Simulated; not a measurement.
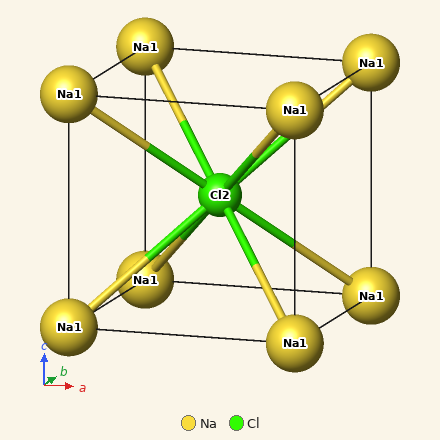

The system is NaCl (Pm-3m, No. 221; 2 atoms in the cell); the picture shows the reference structure. 
- The cell is strained homogeneously, by one strain along x and y and another along z, with fractional coordinates fixed (x, y and z along the cube axes).
- Coordinates scanned: (1) strain along x and y; (2) strain along z.
- The scan uses a 5 × 5 grid.
- Points are written as (first, second).
- Energies are in meV/atom, from the lowest grid point.
- The reference cell is the one listed in the database, not relaxed at this level.
- Theory: DFT LDA, scalar-relativistic, plane waves, PAW. Settings: cutoff 420 eV, k-mesh 6×6×6, gaussian smearing 0.05 eV, no spin polarisation.

Its coordinates:

```xyz
2
Lattice="3.5022 0.0000 0.0000 0.0000 3.5022 0.0000 0.0000 0.0000 3.5022" Properties=species:S:1:pos:R:3 pbc="T T T"
Na    0.0000    0.0000    0.0000
Cl    1.7511    1.7511    1.7511
```

Range: strain along x and y from −8 to 8 %; strain along z from −8 to 8 %.

What landscape does the calculation give?

Answer. The lowest grid point is at (−4 %, −4 %). No other kind of well shows on this grid. The highest grid point, (8 %, 8 %), lies 184 meV/atom above the lowest. The gap on the k-mesh is 4.0 eV at the lowest point and runs from 2.4 to 4.6 eV over the map.

| strain along z ↓, strain along x and y → | −8 | −4 | 0 | 4 | 8 |
| --- | --- | --- | --- | --- | --- |
| 8 | 89 | 68 | 83 | 124 | 184 |
| 4 | 53 | 32 | 48 | 92 | 155 |
| 0 | 31 | 8 | 25 | 71 | 136 |
| −4 | 26 | 0 | 17 | 63 | 131 |
| −8 | 42 | 12 | 27 | 74 | 144 |

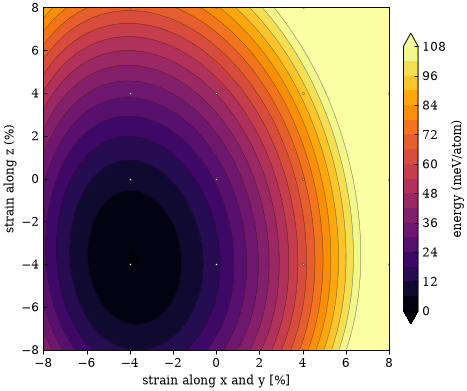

In the figure: filled contours, dots at the grid points, one colour for all values above the top of the scale. Between grid points the surface is interpolated.
